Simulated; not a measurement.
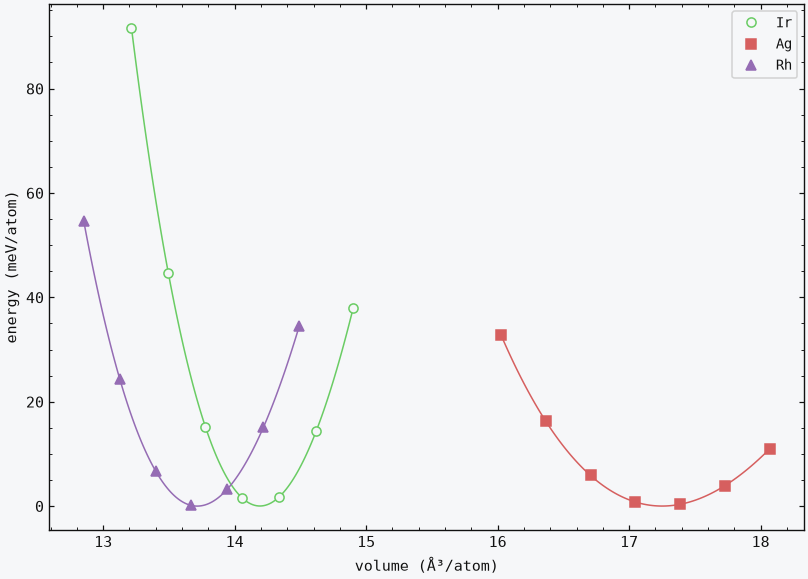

The plot gives the computed energy against volume, with one curve for each element, for Ag, Ir and Rh (all in space group Fm-3m (No. 225)).

Computed with an electronic-structure code: all-electron LAPW DFT, no spin polarisation; energies at scaled volumes of the given cell, shape and fractions fixed, counted from the fit's minimum, third-order Birch-Murnaghan fit. Level: r2SCAN.

occupations Fermi–Dirac; smearing width 0.05 eV; potentials all electron LAPW, scalar relativistic.

Settings that differ: Ir: k mesh 12×12×12; Ag: k mesh 11×11×11; Rh: k mesh 12×12×12.

**Order the curves by fitted equilibrium volume, smallest first.**

Rh 13.715, Ir 14.192, Ag 17.251 Å³/atom.

**Order the curves by fitted bulk modulus, smallest first.**

Ag 101.2, Rh 281.9, Ir 378.2 GPa.

Time and hardware: 3 timed runs behind this (r2SCAN equation of state) needed 29 s to 2.1 min of wall time each, on one thread of Arm Neoverse N1 or Intel Xeon Platinum 8488C (Sapphire Rapids). The hosts were shared with other jobs. The program was a development build.
